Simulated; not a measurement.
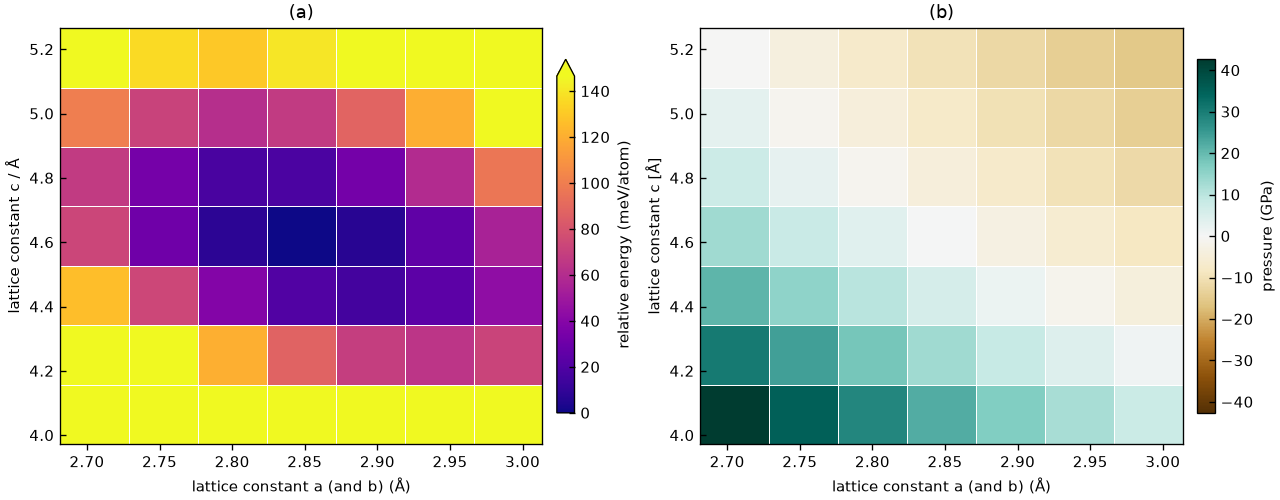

TiAl (P-6m2, No. 187; 2 atoms in the cell). The energy is mapped over the lattice constants a and c of the conventional cell. The first coordinate is: lattice constant a (and b); the second: lattice constant c. Nothing is relaxed (symmetry fixes all fractional coordinates). Grid: 7 × 7 points. Points are written as (first, second). Energies: meV/atom, counted from the lowest grid point. Computed with DFT PBEsol, scalar-relativistic, plane waves, PAW. Settings: cutoff 520 eV, k-mesh 18×18×10 in the order of the run's cell vectors, gaussian smearing 0.15 eV, no spin polarisation.

Panel (a) is the energy; panel (b) is the computed pressure, in GPa.

Drawn: one coloured cell a grid point, one colour for all values above the top of the scale.

Q: How does the pressure vary over the map, and what is it at the lowest grid point?

A: It runs from −15.6 GPa at (2.990 Å, 5.173 Å) to 42.6 GPa at (2.705 Å, 4.065 Å). At the lowest grid point, (2.848 Å, 4.619 Å), it is 0.0 GPa.

PAW datasets: the set soft_1.

Time and hardware: a run of the calculation behind this (2 atoms in its input) took 16 min of wall time on one thread of Arm Neoverse N1. Command: `dft run input.yaml --threads 1 --pin off --max-ram 2048MiB --backend cpu --events-out ev --progress --plain --runs-dir out`. The host was shared with other jobs. The program was a development build.
